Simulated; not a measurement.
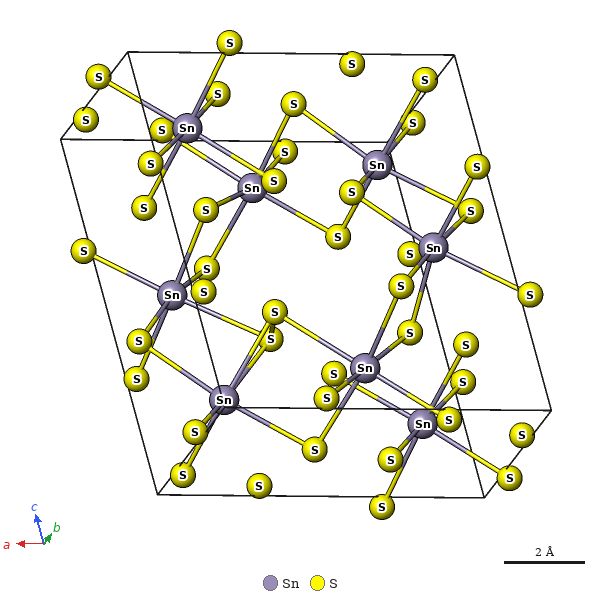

The figure gives a ball-and-stick picture of the atoms, viewed from a general direction. The parallelepiped is the supercell. The host is SnS$_{2}$, in a cell of 27 sites, and the cell carries a charge of -2.

### How does this supercell depart from the perfect host?

A tin vacancy. Around the empty site lie two S at about 1.9 Å.

Setup: unnamed code, DFT PBE, scalar-relativistic, plane waves, PAW; a 420 eV plane-wave basis, k-mesh 2×2×2, Gaussian smearing of 0.01 eV, collinear spins.

### Does the defect carry a magnetic moment?

No net moment in this solution.

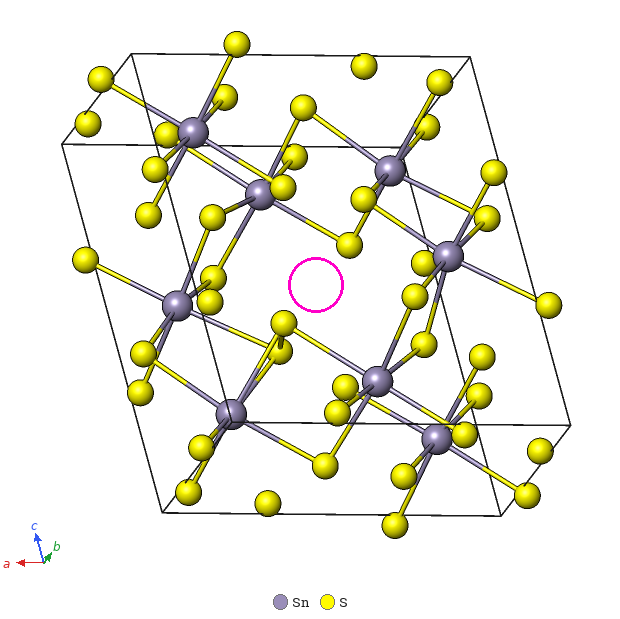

The same cell with a ring at the defect's site.

The atoms were relaxed in the host's cell with the program, DFT PBE, scalar-relativistic, plane waves, PAW.

Run time: a run of the PBE relaxation behind this (26 atoms in its input) took 2.1 min on 4 threads of Intel Xeon 6975P-C (Granite Rapids), with a peak memory of 2.3 GiB. The machine was shared, and the program was a development build.
